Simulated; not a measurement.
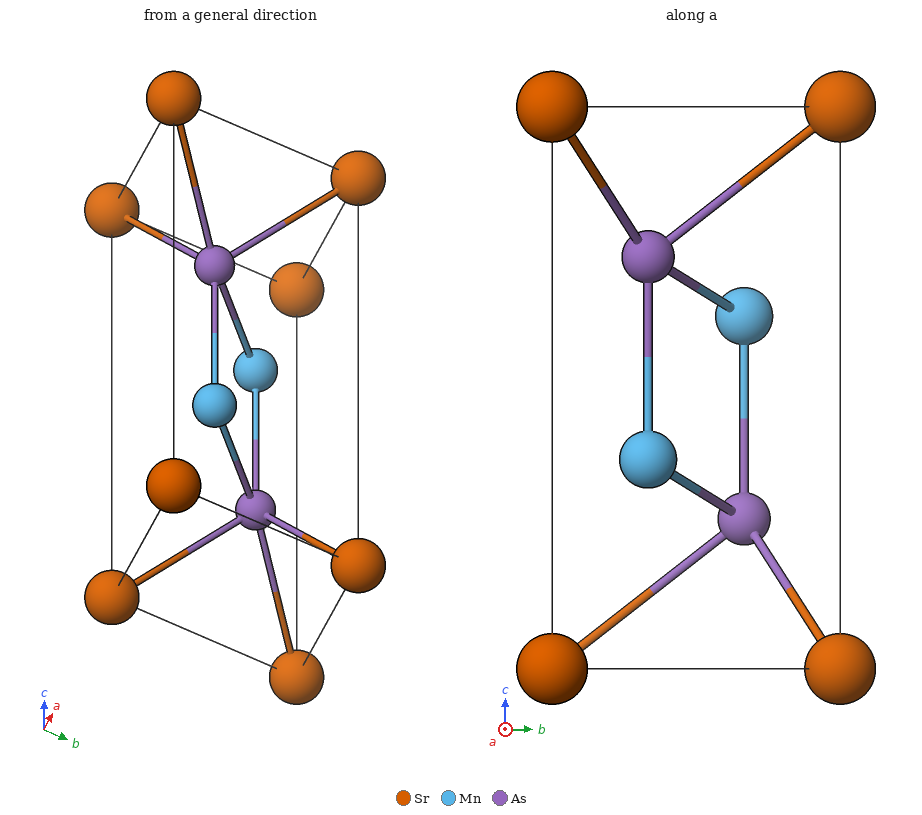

Shown here is a ball-and-stick view of the crystal, taken from a general direction and along the a axis. The lines enclose the conventional unit cell; boundary atoms appear with their images.

Question: What composition does the cell have?

Answer: SrMn2As2. The cell holds 1 Sr, 2 Mn, 2 As, counting shared atoms by their share.

Question: Identify the Bravais lattice.

Answer: Primitive hexagonal lattice; the crystal system is trigonal.

Question: Space group?

Answer: P-3m1 (No. 164), with Sr on 1a, Mn on 2d and As on 2d.

Question: Identify the structure type.

Answer: CaAl₂Si₂ type.

Question: In how many dimensions do the bonds extend?

Answer: With all bonds counted the structure is a three-dimensional framework. Leaving out the bonds to Sr, what remains is MnAs layers parallel to (001).

Origin of the cell: a structure listed in the Materials Project. Atoms and cell were optimised with DFT r2SCAN, scalar-relativistic, plane waves, PAW.

Time and hardware: the r2SCAN cell relaxation behind this (5 atoms in its input) took 6.2 min (wall time) on 2 threads of virtual AMD Turin (Zen 5), with a peak memory of 1.4 GiB. The host was shared with other jobs. The program was a development build.
